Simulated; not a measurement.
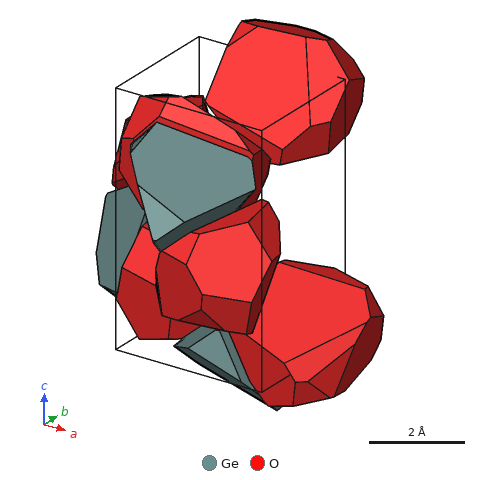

Computed Voronoi cells of the atoms in the unit cell of GeO₂ (space group P3_221 (No. 154), a = 4.897 Å, b = 4.897 Å, c = 5.676 Å, α = 90.00°, β = 90.00°, γ = 120.00°), coloured by the element inside, shrunk a little to part them. Origin: the geometry relaxed at fixed volume with DFT PBE, scalar-relativistic, plane waves, PAW.

```csv
site,Wyckoff,x,y,z
Ge,3a,0.4441,0.0000,0.6667
O,6c,0.3857,0.3134,0.7501
```

What share of the volume falls to each element, and how large are the cells?

Answer. O: 15.2 Å³ per atom, 78 % of the volume; Ge: 8.8 Å³ per atom, 22 % of the volume. The partition uses no radii, so it reflects positions alone and not ionic sizes.

Time and hardware: the PBE fixed-volume relaxation behind this (9 atoms in its input) needed 35 s (wall time) on 2 threads of Arm Neoverse V1, with a peak memory of 0.42 GiB. The host was shared, so the time is rough. The program was a development build.
